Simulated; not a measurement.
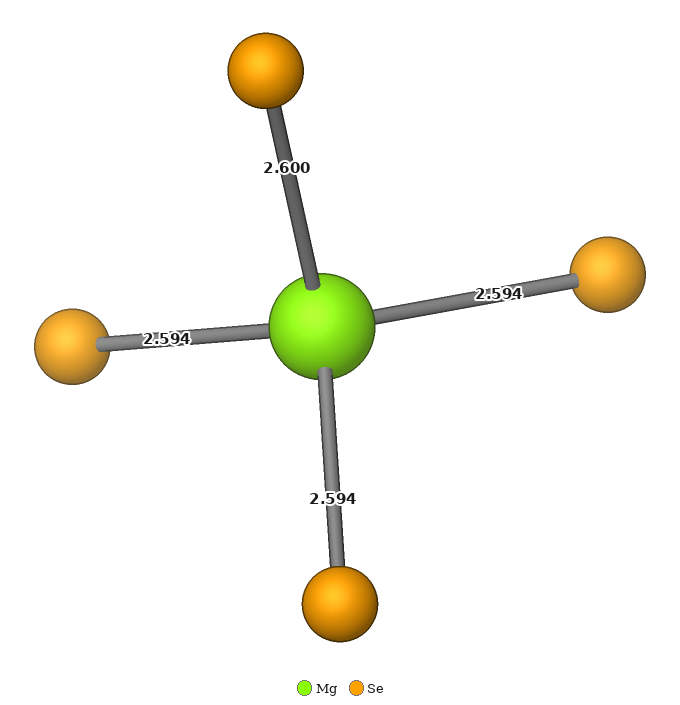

The surroundings of site Mg1 (at 0.667, 0.333, 0.498) in MgSe (P6_3mc, No. 186), with bond lengths in Å.

The cell is taken from coordinates from a relaxation with the program, DFT PBE, scalar-relativistic, plane waves, PAW.

```xyz
4
Lattice="4.2557 0.0000 0.0000 -2.1278 3.6855 0.0000 0.0000 0.0000 6.8649" Properties=species:S:1:pos:R:3 pbc="T T T"
Mg    2.1278    1.2285    3.4194
Mg    0.0000    2.4570    6.8518
Se    2.1278    1.2285    6.0198
Se    0.0000    2.4570    2.5874
```

Bond valence s = exp((R0 − d)/b), R0 fitted to published crystal structures with b = 0.37 Å; R0 in Å: Mg2+–Se 2.317.

Calculate the bond-valence sum of Mg1 from the bonds drawn.

3 × 0.473 + 1 × 0.465 = 1.88 v.u., against a formal valence of 2: underbonded (bonds long for this ion) by 0.12.

And over the whole structure?

| site | x, y, z | formal valence | bond-valence sum | difference |
| --- | --- | --- | --- | --- |
| Mg1 | 0.667, 0.333, 0.498 | +2 | 1.90 | -0.10 |
| Se1 | 0.667, 0.333, 0.877 | −2 | 1.90 | -0.10 |

These sums include all anions within 5 Å. The global instability index (root mean square of the differences over all atoms) is 0.10 v.u.: moderate strain, common in real structures. Cells relaxed with PBE tend to have slightly long bonds, which would lower such sums; a cell held at other lengths needn't follow.

Timing: the PBE cell relaxation behind this (4 atoms in its input) needed 19 s of wall time on one thread of Arm Neoverse V2, with a peak memory of 0.35 GiB. Launch command: `dft run input.yaml --threads 1 --pin off --max-ram 2048MiB --backend cpu --events-out ev --progress --plain --runs-dir out`. The host was shared, and the program was a development build.
